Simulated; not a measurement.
SnO2 (slab)

```yaml
crystal:
  lattice:
    - [3.20071, 0.00000, 0.00000]
    - [0.00000, 4.76006, 0.00000]
    - [0.00000, 0.00000, 28.35539]
  atoms:
    - { symbol: O, position: [0.50000, 0.85638, 0.27393] }
    - { symbol: O, position: [0.00000, 0.31724, 0.27872] }
    - { symbol: Sn, position: [0.50000, 0.49065, 0.31274] }
    - { symbol: O, position: [0.00000, 0.67546, 0.35050] }
    - { symbol: O, position: [0.50000, 0.19156, 0.36664] }
    - { symbol: Sn, position: [0.00000, 0.99524, 0.39799] }
    - { symbol: O, position: [0.50000, 0.81015, 0.43318] }
    - { symbol: O, position: [0.00000, 0.29918, 0.45097] }
    - { symbol: Sn, position: [0.50000, 0.49629, 0.48188] }
    - { symbol: O, position: [0.00000, 0.68502, 0.51650] }
    - { symbol: O, position: [0.50000, 0.19460, 0.53522] }
    - { symbol: Sn, position: [0.00000, 0.99564, 0.56580] }
    - { symbol: O, position: [0.50000, 0.80505, 0.60016] }
    - { symbol: O, position: [0.00000, 0.29489, 0.61956] }
    - { symbol: Sn, position: [0.50000, 0.49636, 0.64972] }
    - { symbol: O, position: [0.00000, 0.69131, 0.68398] }
    - { symbol: O, position: [0.50000, 0.20830, 0.70532] }
    - { symbol: Sn, position: [0.00000, 0.99667, 0.73570] }
```

All numbers below come from DFT r2SCAN, scalar-relativistic, plane waves, PAW.

Core electrons are frozen (PAW), and the valence fields are smoothed inside the atomic spheres.

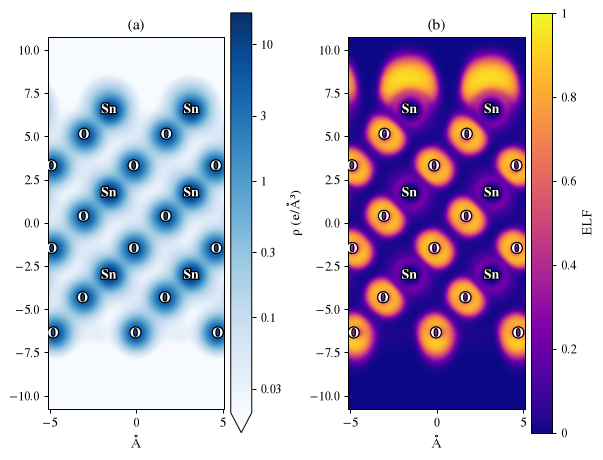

Figure 1. (a) valence charge density (pseudo); (b) ELF on the (100) plane of the calculation cell, a cut from vacuum to vacuum.

> Describe what can be read from this map.

The plane passes through O and Sn nuclei. Sn–O (2.03 Å): ρ at the midpoint is about 0.7 e/Å³; the ELF peaks at about 0.80 in the valence shell of O, 0.6 Å from its nucleus, and is about 0.25 at the midpoint (no localised pair shows between them). Sn–O (2.09 Å): the density is about 0.61 e/Å³ at the midpoint; the ELF peaks at about 0.85 in the valence shell of O, 0.6 Å from its nucleus, and is about 0.20 at the midpoint: no localised pair shows between them. The density dies away to nearly zero in the vacuum. The ELF also peaks beside O, away from the bonds: lone-pair regions.

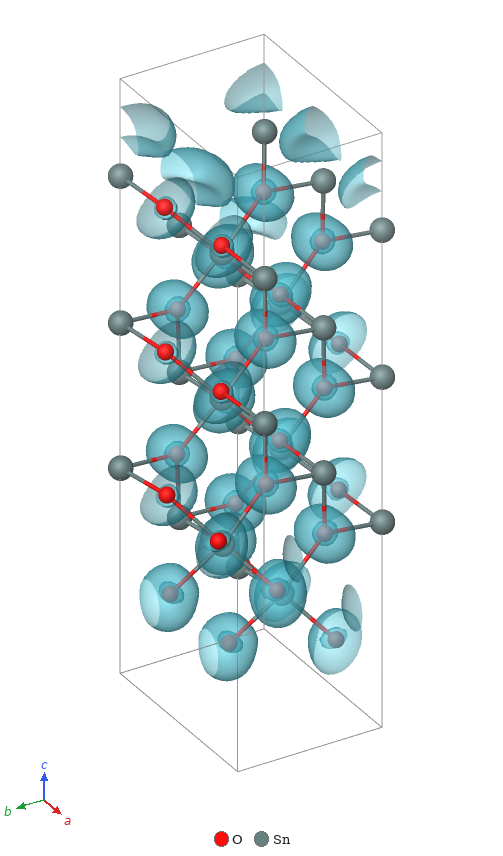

Figure 2. Isosurface of the electron localisation function at 0.7 (cyan), seen at an oblique angle. Only the valence region is drawn (cores and ρ < 0.01 e/Å³ removed). Sticks mark near contacts.

> Identify the bonds, lone pairs and shells in this picture.

The ELF exceeds this value in one lobe on Sn, pointing away from the bonds (lone pairs) and twelve regions wrapped around O (the valence shell of each), counted in one cell of 18 atoms. Counts are for one cell; the picture repeats the cell along the surface. Profiles from the grid: Sn–O (2.08 Å): the ELF peaks at about 0.80 in the valence shell of O, 0.6 Å from its nucleus, and is about 0.20 at the midpoint (no shared electron pair shows on this line).

> Does the calculation give a band gap?

It has no gap at the Fermi level in this calculation.

Run time: the r2SCAN relaxation behind this (18 atoms in its input) took 19 min of wall time on 2 threads of Intel Xeon at 2.7 GHz, with a peak memory of 2.2 GiB. The command was `dft run input.yaml --threads 2 --pin off --max-ram 5120MiB --backend cpu --events-out ev --progress --plain --runs-dir out`. The host was shared with other jobs. The program was a development build.
